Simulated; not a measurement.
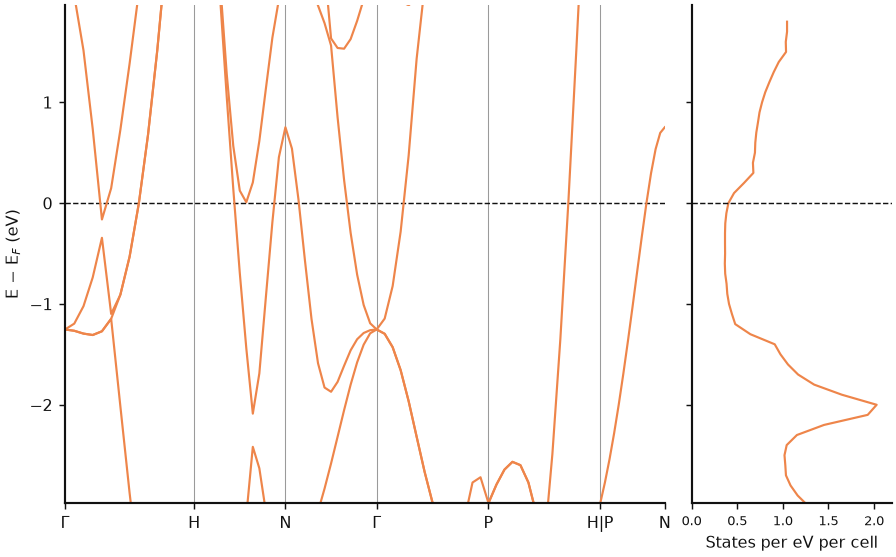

Band structure and density of states. Energies are counted from the Fermi level.

### Which of these calculations gave it?
A. I, space group Cmce, 4 atoms in the cell; PBEsol
B. Ti₂O, space group P-3m1 (No. 164), 3 atoms in the cell; r2SCAN
C. W, space group Im-3m, 1 atom in the cell; PBEsol

C. A metal: 3 bands cross the Fermi level along this path. A body-centred cubic lattice: the path Γ–H–N–Γ–P–H|P–N runs through the special points of its Brillouin zone. The density of states at the Fermi level is about 0.44 per eV and cell (mean within 0.25 eV).

Method: DFT PBEsol, scalar-relativistic, plane waves, PAW, no spin polarisation, 18×18×18 k mesh, Gaussian smearing of 0.1 eV.

Spin-orbit coupling is left out, which matters for W.

Timing: 3 timed runs behind this took 18 s to 2.6 min of wall time each, on one thread of Arm Neoverse V1 or Intel Xeon Platinum 8259CL (Skylake/Cascade Lake). The hosts were shared, so the times are rough. The program was a development build.
